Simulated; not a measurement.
## Electronic structure of MoH in real space

Input

```
crystal:
  lattice:
    - [2.9264605403, 0.0, 0.0]
    - [-1.4632302701, 2.5343891711, 0.0]
    - [0.0, 0.0, 4.7554144286]
  atoms:
    - { symbol: H, position: [0.0, 0.0, 0.5] }
    - { symbol: H, position: [0.0, 0.0, 0.0] }
    - { symbol: Mo, position: [0.6666666667, 0.3333333333, 0.75] }
    - { symbol: Mo, position: [0.3333333333, 0.6666666667, 0.25] }
basis:
  ecutwfc: 420
kpoints:
  mp_grid: { grid: [18, 18, 10] }
hamiltonian:
  xc: pbe
scf:
  occupations: { method: fermi_dirac, width: 0.15 }
output:
  forces: true
  stress: true
  eigenvalues: true
  write_density: true
  write_potential: true
  elf: true
  volumetric_format: npy
relax:
  adjacent_minimum: "off"
  f_tol: 0.001
  max_steps: 60
  cell: { stress_tol: 0.01 }
```

Launched as:

```sh
dft run input.yaml --threads 1 --pin off --max-ram 2560MiB --backend cpu --events-out ev --progress --plain --runs-dir out
```

Below, planes, directions and counts refer to the conventional cell (a = 2.93 Å, b = 2.93 Å, c = 4.76 Å, α = 90.00°, β = 90.00°, γ = 120.00°).

Space group P6₃/mmc; a structure generated by program, which may or may not match a known phase; computed without spin polarisation.

Computed with an electronic-structure code, DFT PBE, scalar-relativistic, plane waves, PAW.

Core electrons are frozen (PAW), and the valence fields are smoothed inside the atomic spheres.

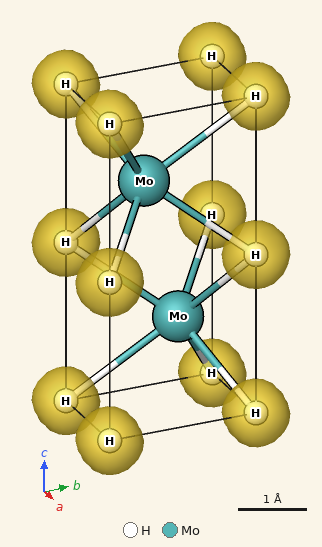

Figure 1. Isosurface of the electron localisation function at 0.75 (yellow), seen slightly off an axis. Core shells and regions of very low density are left out. Sticks mark near contacts.

### Where are the electrons localised?

At this value the surface marks out two regions around hydrogen nuclei, counted in one cell of 4 atoms. Any copies at cell faces, edges or corners count once. Along the contacts the grid gives the following. Mo–H (2.07 Å): the ELF climbs to about 0.95 towards the hydrogen.

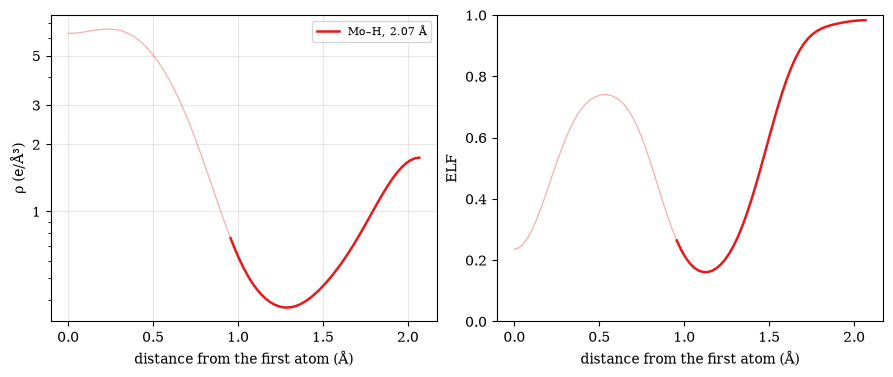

Figure 2. Valence pseudo-density and electron localisation function along straight lines between neighbouring atoms. Thin, pale parts lie inside the atomic spheres.

### What can be read from the curves?

Mo–H (2.07 Å): ρ at the midpoint is about 0.56 e/Å³; the ELF climbs to about 0.95 towards the hydrogen.

### Does the calculation make it a metal, or give it a gap?

It is metallic or semimetallic at this level of theory: no gap opens.

Timing: a run of the PBE cell relaxation behind this (4 atoms in its input) took 28 s of wall time on one thread of Arm Neoverse V2, with a peak memory of 0.41 GiB. The host was shared, so the time is rough. The program was a development build.
